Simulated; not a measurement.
Consider Mo2N.

```yaml
crystal:
  lattice:
    - [2.88156, 0.00000, 0.00000]
    - [-1.44078, 2.49551, 0.00000]
    - [0.00000, 0.00000, 15.00629]
  atoms:
    - { symbol: Mo, position: [0.00000, 0.00000, 0.24289] }
    - { symbol: Mo, position: [0.66667, 0.33333, 0.57622] }
    - { symbol: Mo, position: [0.33333, 0.66667, 0.90956] }
    - { symbol: Mo, position: [0.66667, 0.33333, 0.09044] }
    - { symbol: Mo, position: [0.33333, 0.66667, 0.42378] }
    - { symbol: Mo, position: [0.00000, 0.00000, 0.75711] }
    - { symbol: N, position: [0.00000, 0.00000, 0.00000] }
    - { symbol: N, position: [0.66667, 0.33333, 0.33333] }
    - { symbol: N, position: [0.33333, 0.66667, 0.66667] }
```

Space group R-3m; a structure from a database of computed crystals, not necessarily the ambient phase; computed without spin polarisation.

Theory: DFT r2SCAN, scalar-relativistic, plane waves, PAW.

Q: What will maps of the valence pseudo-density and electron localisation function show?

A: Mo–Mo (2.88 Å): ρ is about 0.3 e/Å³ halfway; the ELF is about 0.30 at the midpoint: no localised pair shows between them.

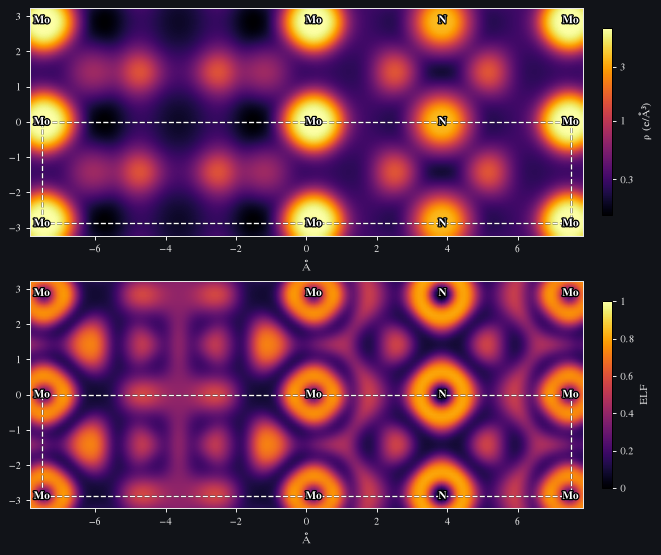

Computed valence pseudo-density and electron localisation function on the (11̄0) plane of the conventional cell, in this order. Atoms just off the plane (Mo, 0.8 Å away and N, 0.8 Å away) can leave unmarked features too.

In a PAW calculation such maps are meaningful between the atoms, not at the nuclei.

Cost: the r2SCAN single point behind this (3 atoms in its input) needed 68 s (wall time) on one thread of Intel Xeon 6975P-C (Granite Rapids), with a peak memory of 1.2 GiB. The command was `dft run input.yaml --threads 1 --pin off --max-ram 2560MiB --backend cpu --events-out ev --progress --plain --runs-dir out`. The host was shared with other jobs. The program was a development build.
